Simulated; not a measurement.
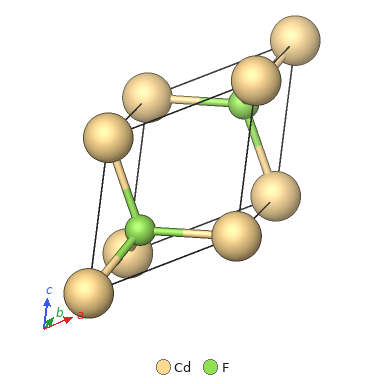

System: CdF₂, space group Fm-3m (No. 225). The picture shows the cell.

Starting cell:
```yaml
crystal:
  lattice:
    - [0.00000, 2.69400, 2.69400]
    - [2.69400, 0.00000, 2.69400]
    - [2.69400, 2.69400, 0.00000]
  atoms:
    - { symbol: Cd, position: [0.00000, 0.00000, 0.00000] }
    - { symbol: F, position: [0.75000, 0.75000, 0.75000] }
    - { symbol: F, position: [0.25000, 0.25000, 0.25000] }
```

Method: Born effective charges by linear response at the zone centre, in units of the proton charge, Cartesian axes of the given cell; plane-wave DFT, no spin polarisation. Level: PBEsol.

- k mesh: 9×9×9
- occupations: fixed
- potentials: built-in PAW
- wave cutoff: 420 eV
- density cutoff: 1680 eV
- program settings: xc grid level 2, xc grid task field_response

Describe the result: the mean Born effective charge of each atom. The cases: Cd; F 1; F 2.

The largest in size is that of Cd, 2.47 e, and the charges add up to 0.00 e. The charges are isotropic.

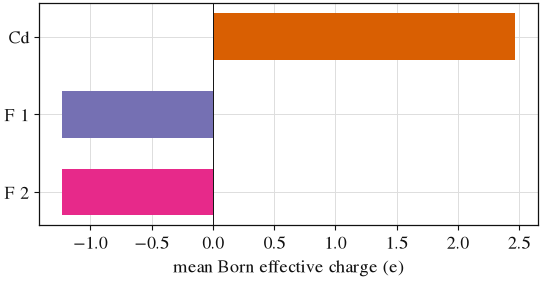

Time and hardware: the run behind this (3 atoms in its input) took 7.6 s of wall time on 2 threads of Intel Xeon Platinum 8488C (Sapphire Rapids), with a peak memory of 0.53 GiB. The host was shared, so the time is rough. The program was a development build.
